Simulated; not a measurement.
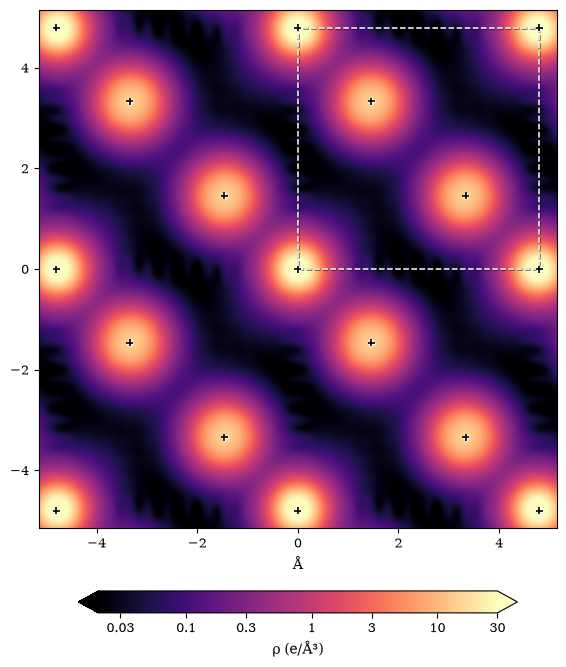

The valence electron density on a plane through atoms (crosses mark nuclei in the plane).

Computed with an electronic-structure code, DFT PBE, scalar-relativistic, plane waves, PAW.

Candidates:
A. TePb, a = 11.38 Å, b = 11.38 Å, c = 11.38 Å, α = 109.47°, β = 109.47°, γ = 109.47°. Space group Fm-3m; a cell that goes back to a database of computed crystals (as listed there, or changed since), not necessarily the ambient phase.
B. Sr15LuO16 (cell with a defect), a = 9.00 Å, b = 9.00 Å, c = 9.00 Å, α = 109.47°, β = 109.47°, γ = 109.47°. The program warned that a starting moment wasn't kept; spin-polarised.
C. ZnF2, a = 4.80 Å, b = 4.80 Å, c = 3.18 Å, α = 90.00°, β = 90.00°, γ = 90.00°. Space group P4₂/mnm; a cell that goes back to a database of computed crystals (as listed there, or changed since), not necessarily the ambient phase.

Question: Which system is this?

Answer: Candidate C: ZnF2 on the (001) plane of the conventional cell, which holds Zn and F. Zn–F (2.07 Å): the density is about 0.41 e/Å³ at the midpoint.

Wall time of the runs: PBE single point (32 atoms), 11 s on 8 threads of Arm Neoverse V1; PBE cell relaxation (6 atoms), 12 s on 8 threads of Arm Neoverse V1; PBE relaxation (32 atoms), 40 s on 8 threads of Arm Neoverse V2. Each time covers all that its run computed. The hosts were shared, so the times are rough. The program was a development build.
